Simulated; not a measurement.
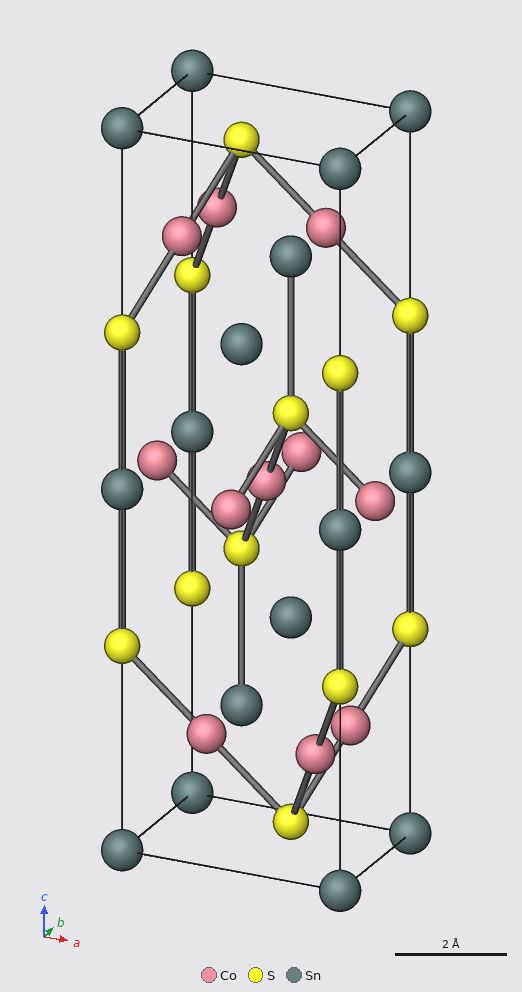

This ball-and-stick model is shown slightly off an axis. Lines trace the edges of the conventional unit cell. Cell: a = 5.43 Å, b = 5.43 Å, c = 13.30 Å, α = 90.00°, β = 90.00°, γ = 120.00°.

Shown is a structure as deposited in the Crystallography Open Database, scaled to 103.9 % of the listed volume, as it stood before any relaxation. It went into a calculation with the program.

Q: Explain the picture.

A: Formula: Co3Sn2S2. The atoms follow space group R-3m (No. 166); the Bravais lattice is rhombohedral (trigonal R). The cell holds 21 atoms (9 Co, 6 Sn, 6 S), Z = 3.

Level of theory and settings: unnamed code, DFT, PAW plane waves, PBE, spin-orbit, a basis cut at 420 eV, k-points about 0.35 Å⁻¹ apart, Fermi-Dirac smearing of 0.1 eV, spinor wavefunctions.

Q: Which atoms carry magnetic moments in this run, and how do they order?

A: The state reached is ferromagnetic. Sizes: Co 0.3 μB; net moment 0.8 μB in the run's cell of 7 atoms.

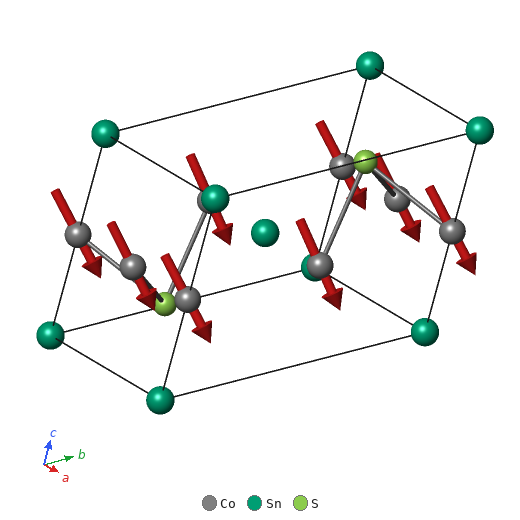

Site moments above 0.25 μB as arrows, small induced ones on non-metal atoms left out (red along the largest or up, blue against, purple across). The run's cell of 7 atoms is drawn in a reduced setting, so axes and origin can differ from the first picture.

Q: Is the electronic structure metallic or gapped?

A: A metal: bands cross the Fermi level.

Q: How charged are the atoms, by the Bader scheme?

A: Co +0.08 e; Sn +0.62 e; S -0.73 e.

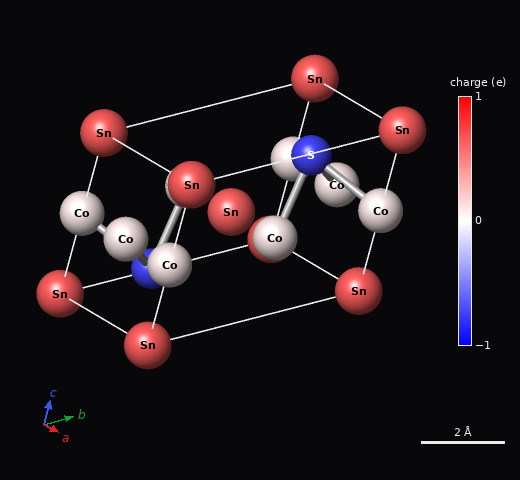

The atoms coloured by those charges. The run's cell of 7 atoms is drawn in a reduced setting, so axes and origin can differ from the first picture.

Q: Is the structure in equilibrium?

A: No. The largest force is 0.86 eV/Å, on S. The pressure is -3.7 GPa, so the cell would contract.

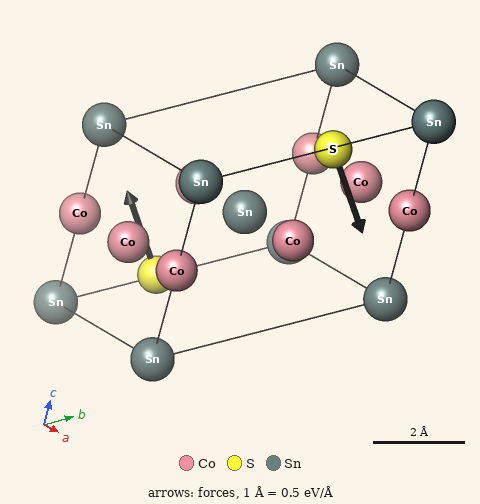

The forces as arrows. The run's cell of 7 atoms is drawn in a reduced setting, so axes and origin can differ from the first picture.

Run time: the run behind this (7 atoms in its input) took 2.7 min on 4 threads (processor not recorded). The program was a development build.
